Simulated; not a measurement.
## Energy of Ga$_{2}$O$_{3}$ along a strain of the cell

System: Ga$_{2}$O$_{3}$ (C2/c, 10 atoms in the cell).
Method: DFT r2SCAN, scalar-relativistic, plane waves, PAW, no spin polarisation.

The 9 runs differ only in the geometry, by a strain of the cell at fixed fractional positions. Against run 5, the strain is εyy = −0.01 η, εyz = η and εzz = −0.01 η. The structure derives from an entry of the Crystallography Open Database.

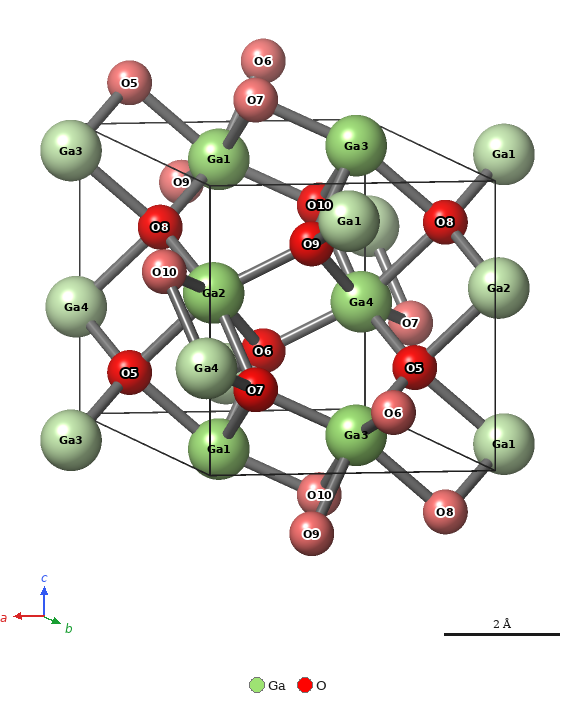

Figure 1. The structure of run 5 (ball-and-stick view of the reduced cell, seen at an oblique angle; neighbours outside the cell are drawn fainter; atoms are numbered from 1 in the order of the input). An atom can appear more than once, as a periodic image.

### Input of run 5
```yaml
crystal:
  lattice:
    - [2.4923023535, 1.4725364343, 4.4914586016]
    - [-2.4923023535, 1.4725364343, 4.4914586016]
    - [0.0, -2.8442578697, 4.4590826443]
  atoms:
    - { symbol: Ga, position: [0.3554023483, 0.3554023483, 0.3554023483] }
    - { symbol: Ga, position: [0.1445976517, 0.1445976517, 0.1445976517] }
    - { symbol: Ga, position: [0.6445976517, 0.6445976517, 0.6445976517] }
    - { symbol: Ga, position: [0.8554023483, 0.8554023483, 0.8554023483] }
    - { symbol: O, position: [0.5536262452, 0.9463737548, 0.25] }
    - { symbol: O, position: [0.25, 0.5536262452, 0.9463737548] }
    - { symbol: O, position: [0.9463737548, 0.25, 0.5536262452] }
    - { symbol: O, position: [0.4463737548, 0.0536262452, 0.75] }
    - { symbol: O, position: [0.75, 0.4463737548, 0.0536262452] }
    - { symbol: O, position: [0.0536262452, 0.75, 0.4463737548] }
basis:
  ecutwfc: 500
kpoints:
  mp_grid: { grid: [6, 6, 6] }
hamiltonian:
  xc: r2scan
scf:
  occupations: { method: gaussian, width: 0.05 }
output:
  forces: true
  stress: true
  eigenvalues: true
```

Command:
```bash
dft run input.yaml --threads 2 --pin off --max-ram 5120MiB --backend cpu --events-out ev --progress --plain --runs-dir out
```

Run 6 differs from it as follows:
```diff
-    - [2.4923023535, 1.4725364343, 4.4914586016]
-    - [-2.4923023535, 1.4725364343, 4.4914586016]
-    - [0.0, -2.8442578697, 4.4590826443]
+    - [2.4923023535, 1.5061414339, 4.5022505873]
+    - [-2.4923023535, 1.5061414339, 4.5022505873]
+    - [0.0, -2.8106528701, 4.4374986728]
```

### Results, with one run withheld

| run | strain parameter η (%) | free energy per atom, from the lowest run given (meV) | pressure (GPa) | gap on the mesh (eV) |
| --- | --- | --- | --- | --- |
| 1 | −3.7502 | 11.05 | 0.82 | 3.50 |
| 2 | −3.0002 | 5.86 | 0.46 | 3.52 |
| 3 | −2.2501 | 2.19 | 0.20 | 3.53 |
| 4 | −1.5001 | 0.01 | 0.04 | 3.54 |
| 5 | 0.0000 | 0.00 | 0.04 | 3.54 |
| 6 | 0.7500 | ? | ? | ? |
| 7 | 1.5001 | 5.75 | 0.46 | 3.51 |
| 8 | 1.8751 | 8.09 | 0.63 | 3.51 |
| 9 | 2.2501 | 10.78 | 0.82 | 3.50 |

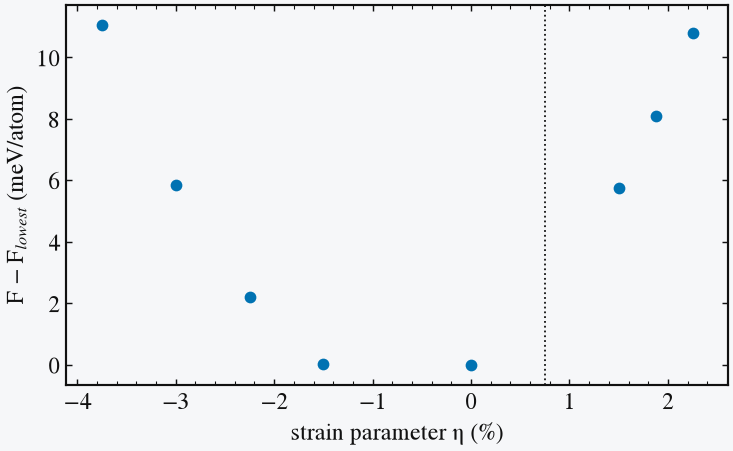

Figure 2. Free energy per atom of the runs given; the dotted line marks run 6.

Fit the runs given and predict run 6.

A cubic polynomial in the coordinate, fitted to the 8 runs given, misses them by at most 0.01 meV per atom. With x = η + 0.6094, it reads F = −0.70405 + 0.3649 x + 1.2908 x² − 0.0051626 x³ (meV per atom). At run 6 it gives 2.16 meV per atom, and the run itself gives 2.16. The fit has its minimum at η = −0.7506 %. The gap on the mesh lies between 3.50 eV (run 1) and 3.54 eV (run 4); run 6 has 3.52 eV. These are gaps of this functional on this mesh, which can miss the band edges; they aren't the measured gap.

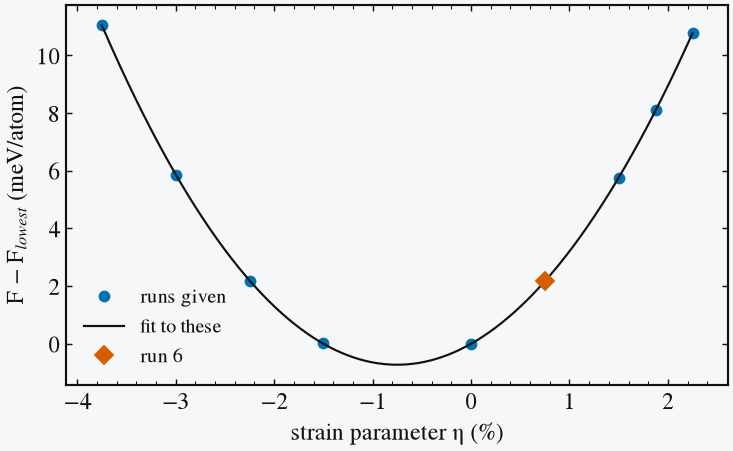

Figure 3. The fit and the withheld run.

### Output, shortened to warnings, some set-up lines, iterations and results (run 6)
```
Basis set: ecut = 500 eV, 2447 PW (Γ), exchange–correlation on 160×160×160 points (64 copies of the dense FFT grid, shifted against one another)
Symmetry: 4 space group operations
k-points: 68 of 216
Initial density: superposition of atomic densities (neutral atoms: chi_scale 0, normalization atom), corrected by the library's trained network
[...]
SCF iter   1: F=—  HF=-18577.434453 eV  |F-HF|=—  |Δ(HF+E_count)|=         —  Δρ=1.46e-2  dr2=9.12e-2  dr2_τ=3.91e-1  ethr=1.77e-3  ⟨swp⟩=6.1  Hψ=13658  notcnv=0  defer=38
SCF iter   2: F=—  HF=-18577.636613 eV  |F-HF|=—  |Δ(HF+E_count)|=   2.02e-1  Δρ=7.49e-3  dr2=3.04e-2  dr2_τ=1.03e-3  ethr=1.04e-4  ⟨swp⟩=2.3  Hψ=7680  notcnv=0  defer=302
SCF iter   3: F=—  HF=-18577.636226 eV  |F-HF|=—  |Δ(HF+E_count)|=   3.86e-4  Δρ=3.81e-3  dr2=4.52e-3  dr2_τ=6.68e-4  ethr=3.46e-5  ⟨swp⟩=3.0  Hψ=6679  notcnv=0  defer=166
SCF iter   4: F=—  HF=-18577.635624 eV  |F-HF|=—  |Δ(HF+E_count)|=   6.03e-4  Δρ=6.05e-4  dr2=1.80e-4  dr2_τ=5.84e-5  ethr=5.14e-6  ⟨swp⟩=2.9  Hψ=7263  notcnv=0  defer=166
SCF iter   5: F=—  HF=-18577.635690 eV  |F-HF|=—  |Δ(HF+E_count)|=   6.62e-5  Δρ=1.43e-4  dr2=9.55e-6  dr2_τ=1.44e-6  ethr=2.04e-7  ⟨swp⟩=2.1  Hψ=6275  notcnv=0  defer=166
SCF iter   6: F=—  HF=-18577.635705 eV  |F-HF|=—  |Δ(HF+E_count)|=   1.50e-5  Δρ=2.48e-5  dr2=4.82e-7  dr2_τ=5.90e-8  ethr=1.09e-8  ⟨swp⟩=2.0  Hψ=6362  notcnv=0  defer=166
SCF iter   7: F=—  HF=-18577.635705 eV  |F-HF|=—  |Δ(HF+E_count)|=   5.68e-8  Δρ=1.59e-5  dr2=1.89e-7  dr2_τ=2.84e-8  ethr=1.14e-10  ⟨swp⟩=10.5  Hψ=15942  notcnv=0
SCF iter   8: F=-18577.635705 eV  HF=-18577.635705 eV  |F-HF|=1.04e-8  |Δ(HF+E_count)|=   1.10e-8  Δρ=4.95e-6  dr2=2.15e-8  dr2_τ=1.01e-9  ethr=1.14e-10  ⟨swp⟩=4.0  Hψ=12146  …
SCF 1 converged in 8 iterations: F = -18577.635705 eV  dr2 = 2.15e-8
SCF converged after 8 iterations
Free energy (F): -18577.635705 eV
Harris-Foulkes:  -18577.635705 eV  (|F-HF|=1.04e-8)
Internal energy: -18577.635705 eV  (E = F + TS)
E sigma→0 (E₀):  -18577.635705 eV
Fermi energy:    10.597024 eV
--- Per-component energies (eV) ---
  E_band       = -47.659568
  E_kinetic    = 1528.500038
  E_local      = -8528.914892  (includes V_loc(G=0)·N_el)
  E_nonlocal   = 2032.902701
  E_hartree    = 3866.941215
  E_xc         = -684.770900
  E_vxc        = -863.742675  (∫ρ·V_xc dr)
  E_paw        = -9022.201545  (= ΣΔE_a)
  E_vpaw       = -2001.440032  (= ΣTr[D̂ρ^β])
  E_aug_tail   = 0.005983  (compensation charges beyond the density's cutoff)
  E_vtau       = 51.143690  (kinetic-family band-sum trace: ∫τ·v_τ [+ j·A + Jᵃ·Aᵃ] dr)
  E_ewald      = -7767.294381
  E_core_change = -2.803925  (= ΣΔE_core)
  E_smearing   = -0.000000  (= −TS)
  E_closure    = 0.000000  (closes the sum)
  Σ components = -18577.635705   (vs F -18577.635705, Δ=0.00e0)
--- Forces (eV/Å), atoms counted from 1 ---
  atom   1  Ga    -0.06228275     0.20665889     0.00280334
  atom   2  Ga    -0.06228275    -0.20665889    -0.00280334
  atom   3  Ga     0.06228275    -0.20665889    -0.00280334
  atom   4  Ga     0.06228275     0.20665889     0.00280334
  atom   5  O     -0.07391693     0.00000000     0.00000000
  atom   6  O      0.07433182     0.08760489     0.07482042
  atom   7  O      0.07433182    -0.08760489    -0.07482042
  atom   8  O      0.07391693    -0.00000000    -0.00000000
  atom   9  O     -0.07433182    -0.08760489    -0.07482042
  atom  10  O     -0.07433182     0.08760489     0.07482042
  max |Σ_I F_I| component: 2.78e-17 eV/Å
--- Stress (GPa, compression-positive) ---
       -0.023681       0.000000      -0.000000
        0.000000       0.391135      -3.180176
       -0.000000      -3.180176       0.226184
  P = ⅓ Tr σ = 0.1979 GPa (1.979 kbar)
```

Time and hardware: 9 timed runs behind this (r2SCAN single point; inputs of 10 atoms) took 13 to 19 s of wall time each (median 16 s), on 2 threads of virtual AMD Turin (Zen 5). The hosts were shared, and the program was a development build.
